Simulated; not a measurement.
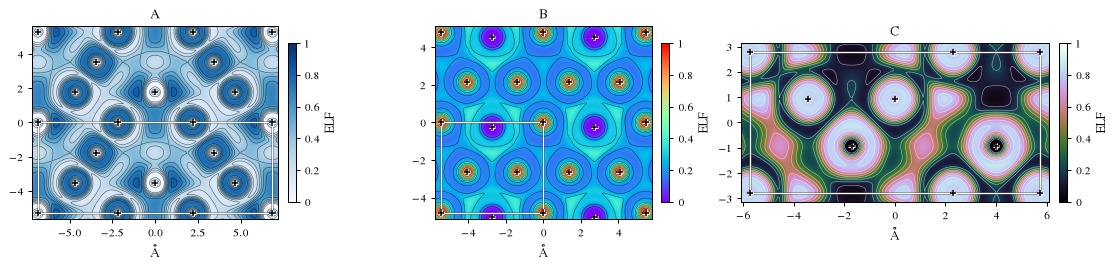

The ELF of 3 systems, each on a plane through atoms (crosses mark nuclei in the plane).

Theory: DFT PBEsol, scalar-relativistic, plane waves, PAW.

System 1: Hf2S, the (110) plane of the conventional cell. Space group P6₃/mmc; a structure from a database of computed crystals, not necessarily the ambient phase; changed on purpose from its base cell (volume × 0.91, shape and atoms relaxed); computed pressure about 16 GPa in this cell.

```
Hf S
1.0
     3.22237    0.00000    0.00000
    -1.61119    2.79066    0.00000
     0.00000    0.00000   11.44817
Hf S
4 2
Cartesian
  1.6112 0.9302 10.2985
  0.0000 1.8604 4.5745
  1.6112 0.9302 6.8737
  0.0000 1.8604 1.1496
  0.0000 0.0000 8.5861
  0.0000 0.0000 2.8620
```

System 2: Cu3Sn, the (100) plane of the conventional cell. Space group Pmmn; computed without spin polarisation.

System 3: Nb2AlC, the (110) plane of the conventional cell. Space group P6₃/mmc; a structure from a database of computed crystals, not necessarily the ambient phase; changed on purpose from its base cell (volume × 0.97, shape and atoms relaxed); computed pressure about 6 GPa in this cell.

Match each panel to its system.

Panel A is system 3, Nb2AlC: the plane holds Al, Nb and C. Nb–C (2.15 Å): the ELF peaks at about 0.75 in the valence shell of C, 0.6 Å from its nucleus, and drops to about 0.25 between the two atoms. Panel B is system 2, Cu3Sn: the plane holds Cu and Sn. Cu–Cu (2.56 Å): the ELF is about 0.25 at the midpoint (no localised pair shows between them). Panel C is system 1, Hf2S: the plane holds Hf and S. Hf–S (2.53 Å): the ELF peaks at about 0.85 in the valence shell of S, 0.8 Å from its nucleus, and is about 0.30 at the midpoint (no localised pair shows between them).

Wall-clock times: PBEsol cell relaxation (8 atoms), 49 s on 4 threads of AMD EPYC 9B45 (Zen 5); PBEsol fixed-volume relaxation (2 runs, 6 to 8 atoms), 29 s to 1.9 min each on 1 to 2 threads of Arm Neoverse V2. Launch command of the longest: `dft run input.yaml --threads 1 --pin off --max-ram 2560MiB --backend cpu --events-out ev --progress --plain --runs-dir out`. The times give a sense of scale, and aren't a controlled comparison. The hosts were shared with other jobs. The program was a development build.
